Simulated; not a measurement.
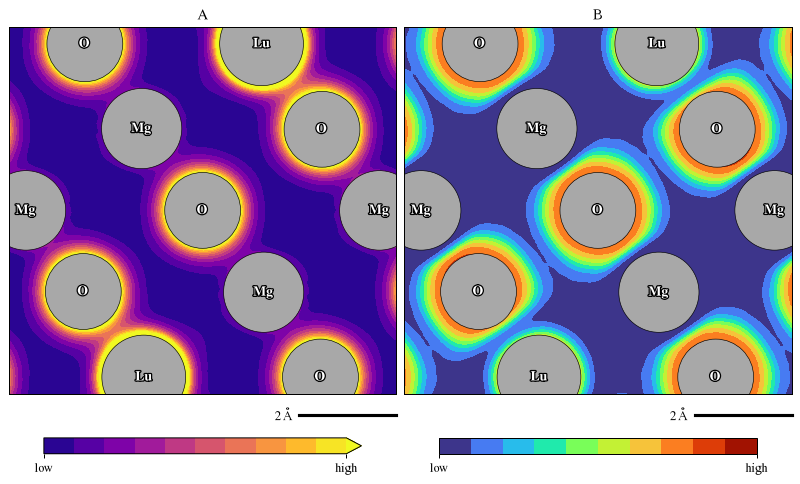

LuMg$_{15}$O$_{16}$ (cell with a defect): 2 fields on the (011̄) plane of the calculation cell, with unlabelled colour scales. Grey discs cover the atomic cores.

Spin-polarised.

Level of theory: DFT PBEsol, scalar-relativistic, plane waves, PAW.

The panels show electron localisation function and valence pseudo-density in some order. Assign them.

Answer. Panel A: valence pseudo-density. Panel B: electron localisation function. From the grid: Mg–O (2.05 Å): ρ is about 0.37 e/Å³ halfway; the ELF peaks at about 0.85 in the valence shell of O, 0.6 Å from its nucleus, and is about 0.30 at the midpoint. Lu–O (2.16 Å): the density is about 0.59 e/Å³ at the midpoint; the ELF peaks at about 0.80 in the valence shell of O, 0.6 Å from its nucleus, and drops to about 0.15 between the two atoms; no shared electron pair shows on this line.

Timing: the PBEsol relaxation behind this (32 atoms in its input) took 25 s of wall time on 8 threads of Arm Neoverse V1, with a peak memory of 1.2 GiB. The host was shared, and the program was a development build.
